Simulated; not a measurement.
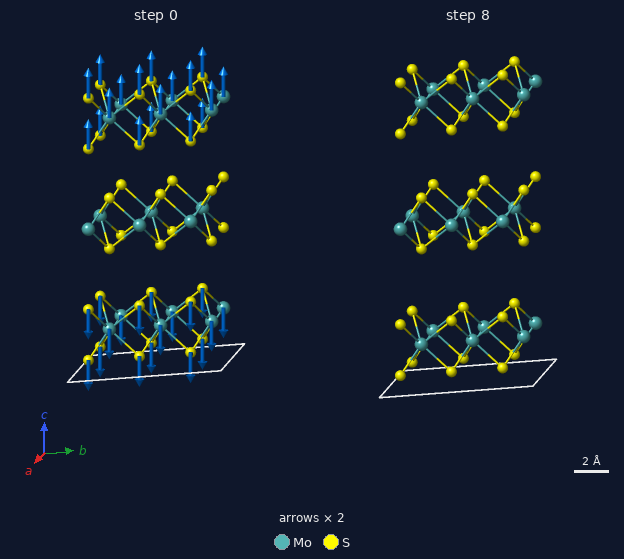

The structure of a crystal of MoS₂ (set up in Pm) before (left) and after (right) a relaxation, at one scale. The blue arrows give the displacements, 2 times their true length.

Style: ball-and-stick. Shown: the 2 × 3 repeat of the cell, outlined in the plane, without the vacuum, slightly off an axis.

The run lets the atoms move in a fixed cell, from this start: strain = 0.02. The cell is held at a strain of 2.0 % (one member of a series).

All numbers below come from an electronic-structure code, Kohn-Sham DFT of a periodic cell, PBE, built-in PAW.

Input file:
```yaml
crystal:
  lattice:
    - [3.1840155185, 0.0318401552, 0.0]
    - [-1.564433376, 2.7415182474, 0.0]
    - [0.0, 0.0, 28.3873198]
  atoms:
    - { symbol: Mo, position: [0.3333333333, 0.6666666667, 0.22816477] }
    - { symbol: Mo, position: [0.3333333333, 0.6666666667, 0.77183523] }
    - { symbol: Mo, position: [0.6666666667, 0.3333333333, 0.0] }
    - { symbol: S, position: [0.6666666667, 0.3333333333, 0.17349309] }
    - { symbol: S, position: [0.6666666667, 0.3333333333, 0.71718751] }
    - { symbol: S, position: [0.3333333333, 0.6666666667, 0.94533412] }
    - { symbol: S, position: [0.6666666667, 0.3333333333, 0.28281249] }
    - { symbol: S, position: [0.6666666667, 0.3333333333, 0.82650691] }
    - { symbol: S, position: [0.3333333333, 0.6666666667, 0.05466588] }
hamiltonian:
  xc: pbe
  pseudopotentials: { kind: paw }
kpoints:
  mp_grid: { grid: [7, 7, 1] }
scf:
  occupations: { method: fermi_dirac, width: 0.05 }
output:
  forces: true
  stress: true
  eigenvalues: true
relax:
  f_tol: 0.01
  max_steps: 40
```

Launched with:
```bash
dft run input.yaml --threads 4 --pin off --max-ram 11264MiB --backend cpu --events-out ev --progress --plain --runs-dir out
```

### What changed between the two?

The largest moves relative to the structure's centre, 0.94 Å, are those of S atoms. By element the largest moves are S 0.94 Å, Mo 0.93 Å. The cell stays as it was. Near-neighbour distances that change, for instance: Mo–S 2.394 → 2.405 Å. The space group stays Pm (No. 6). Over 8 geometry steps the energy falls by 4.1 meV per atom. Largest force component: 0.22 eV/Å at the start, under 0.0001 eV/Å at the end. The run took 2.1 min on 4 threads of Arm Neoverse N1, with other jobs on the host, peak memory 0.74 GiB.

Limits of the set-up: without a dispersion correction the spacing of layers or molecules that only dispersion holds together is unreliable.
